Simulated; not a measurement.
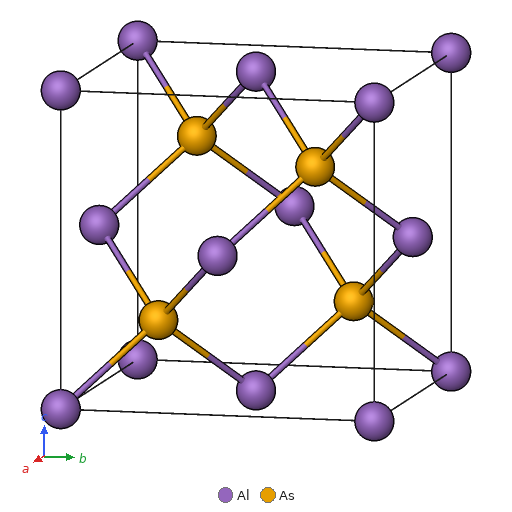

System: AlAs, space group F-43m (No. 216). The picture shows the conventional cell.

The cell holds 2 atoms.

Calculation: volume and cell lengths of one structure relaxed by several density functionals; plane waves with PAW datasets, Γ-centred k mesh. All runs: no spin polarisation.

occupations Gaussian; smearing width 0.02 eV.

The space group named is that of the starting cell.

What does the calculation give for the volume by functional? The cases: PBEsol; PBE+D3(BJ); PBE.

PBE+D3(BJ) gives 22.720 Å³/atom, PBEsol 22.841 Å³/atom and PBE 23.487 Å³/atom.

```
functional  volume (Å³/atom)  gap on the k mesh (eV)
    PBEsol            22.841                   1.343
PBE+D3(BJ)            22.720                   1.448
       PBE            23.487                   1.503
```

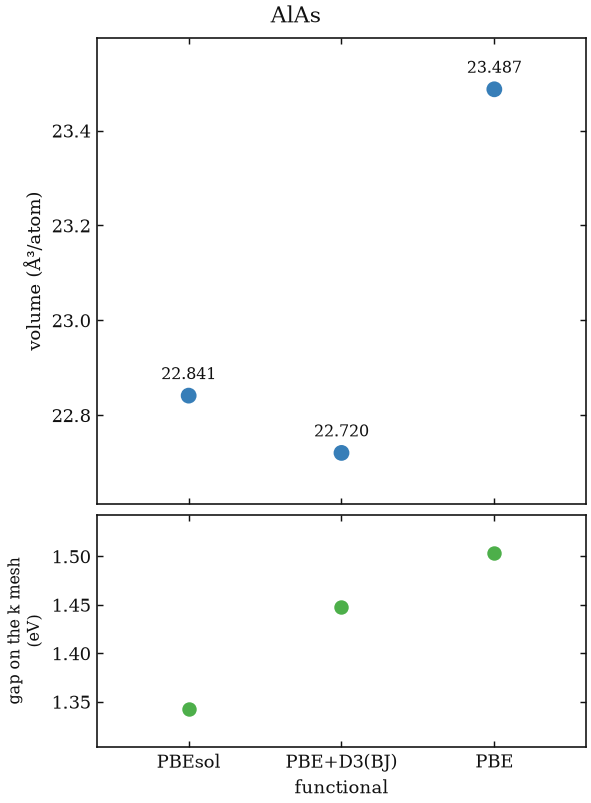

Run times: 3 of the runs behind this (inputs of 2 atoms) took 9 to 9.2 s of wall time each, on one thread of Arm Neoverse V1 or Intel Xeon Platinum 8259CL (Skylake/Cascade Lake). The hosts were shared, so the times are rough. The program was a development build.
